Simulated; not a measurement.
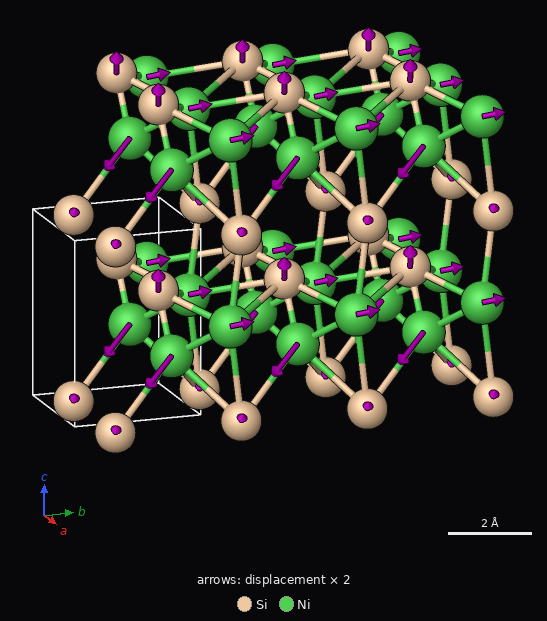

A relaxation of a crystal of SiNi (set up in P1). The starting structure is drawn; purple arrows show the displacements (the part carried along by the change of the cell is left out), magnified 2 times.

A ball-and-stick model of the cell of the calculation, repeated 2 × 3 × 2 with one cell outlined, seen slightly off an axis.

Case: all atoms moved at random, sigma 0.25 Å for each component; relaxed back.

These are results of DFT PBE, scalar-relativistic, plane waves, PAW, not measurements.

Input
```yaml
crystal:
  lattice:
    - [3.0552835571, 0.0, 0.0]
    - [0.0, 3.2583147393, 0.0]
    - [0.0, 0.0, 4.7093899656]
  atoms:
    - { symbol: Si, position: [0.4260774818, 0.5229048063, 0.7696547689] }
    - { symbol: Si, position: [-0.0317539728, 0.0027247946, 0.1324029129] }
    - { symbol: Ni, position: [0.613129713, 0.5668400971, 0.4482954757] }
    - { symbol: Ni, position: [-0.007453222, -0.0924696979, 0.6496468425] }
basis:
  ecutwfc: 420
kpoints:
  mp_grid: { grid: [12, 10, 8] }
hamiltonian:
  xc: pbe
scf:
  occupations: { method: gaussian, width: 0.15 }
output:
  forces: true
  stress: true
  eigenvalues: true
relax:
  adjacent_minimum: "off"
  f_tol: 0.01
  max_steps: 80
  cell: { stress_tol: 0.1 }
```

Run as
```bash
dft run input.yaml --threads 2 --pin off --max-ram 5120MiB --backend cpu --events-out ev --progress --plain --runs-dir out
```

> Which element moves most?

Nickel: up to 0.64 Å, against 0.42 Å for silicon.

> What happened in the run?

The largest move relative to the cell is that of Ni3, 0.64 Å along [−2 −1 −2]. By element the largest moves are Ni 0.64 Å, Si 0.42 Å. The volume changes by −0.2 %, with a 3.055 → 2.993 Å (−2.1 %), b 3.258 → 3.313 Å (+1.7 %), c 4.709 → 4.718 Å (+0.2 %). Some distances before and after: Si1–Ni3 3.250 → 2.356 Å, Ni3–Ni4 1.864 → 2.685 Å, Si1–Ni3 (another image) 1.624 → 2.362 Å, Si2–Ni3 3.078 → 2.396 Å. New near contacts form, among them: Si1–Ni3 (3.25 → 2.36 Å), Si2–Ni3 (3.08 → 2.40 Å). Near contacts open, among them: Ni3–Ni4 (1.86 → 2.68 Å). Bond angles that change, for instance: Si1–Ni3–Si2 144.5° → 111.3°, Si2–Ni3–Si2 110.0° → 137.4°, Ni3–Si2–Ni3 110.0° → 137.4°. The space group (tolerance 0.01 Å) goes from P1 (No. 1) to Pmmn (No. 59). The energy falls by 2050 meV per atom in 8 accepted moves (9 points after the start). The largest force component goes from 23 to 0.0006 eV/Å. Pressure: 71.21 GPa at the start and −0.05 GPa at the end. The SCF was repeated once at an unchanged geometry on a basis and grid sized afresh for the cell, which shifted the energy by less than 0.05 meV per atom at most.

Limits of the set-up: an element that often carries a moment was run without spin polarisation.

Cost: the PBE cell relaxation behind this (4 atoms in its input) took 5.8 min (wall time) on 2 threads of Arm Neoverse V1, with a peak memory of 0.75 GiB. The host was shared with other jobs. The program was a development build.
